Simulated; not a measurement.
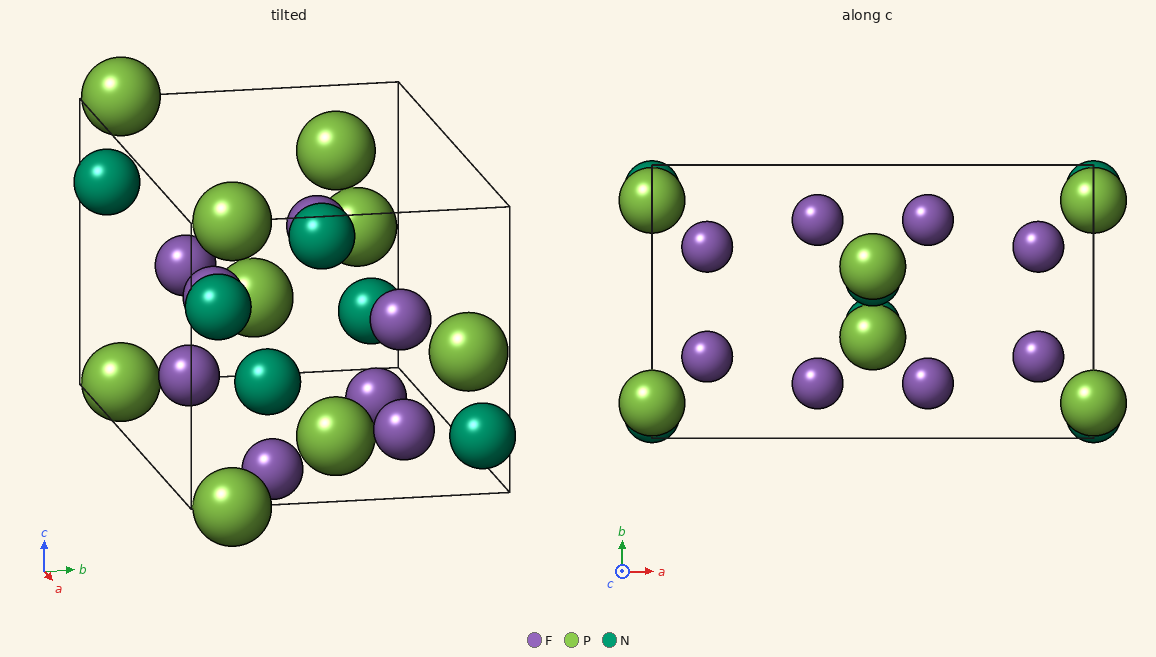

Spheres-only drawing of the structure, looking slightly off an axis and along the c axis. The outline marks the conventional unit cell.

Cell constants: a = 8.830 Å, b = 5.467 Å, c = 4.939 Å, α = 90.00°, β = 90.00°, γ = 90.00°.

What composition does the cell have?

PNF2. The cell holds 4 P, 4 N, 8 F, counting shared atoms by their share.

To which lattice type does it belong?

Base-centred orthorhombic.

Name the space group.

Cmc2_1 (No. 36), with F on 8b, P on 4a and N on 4a.

About the cell: it is a structure as deposited in the Crystallography Open Database, scaled to 104.9 % of the listed volume, and it is unrelaxed. It went into a calculation with the program.

At this level of theory the cell isn't at rest (compressed, at 13 GPa and force components up to 2.8 eV/Å), so its distances can differ from those at equilibrium, the more so the softer the solid.

Run time: the run behind this (8 atoms in its input) took 83 s (wall time) on 2 threads (processor not recorded). The program was a development build.
